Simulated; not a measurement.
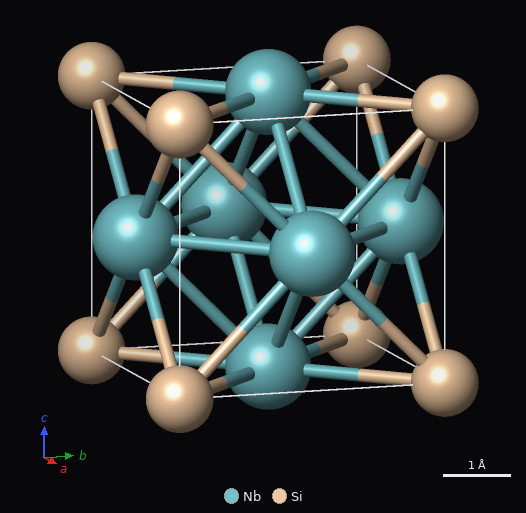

Ball-and-stick drawing of the structure, looking slightly off an axis. One conventional unit cell is outlined, and atoms on its boundary appear in each equivalent place.

Treated as bonds: Nb–Nb up to 3.02 Å, Nb–Si up to 3.58 Å (cut-off distances).

**Which compound is drawn?**

Nb3Si. The cell holds 3 Nb, 1 Si, counting shared atoms by their share.

**State the lattice type.**

Primitive cubic.

**Space group?**

Pm-3m (No. 221), with Nb on 3c and Si on 1a.

**What is the name of this structure type?**

Cu₃Au (L1₂) type.

The model was built from a structure as deposited in the Crystallography Open Database. The cell was then strained or its atoms displaced on purpose. A calculation with the program used it as input.

At this level of theory the run's own cell isn't at rest (stretched, at -21 GPa), so its distances can differ from those at equilibrium, the more so the softer the solid.

Run time: the run behind this (4 atoms in its input) needed 49 s (wall time) on one thread of Arm Neoverse V1, with a peak memory of 0.46 GiB. The host was shared with other jobs. The program was a development build.
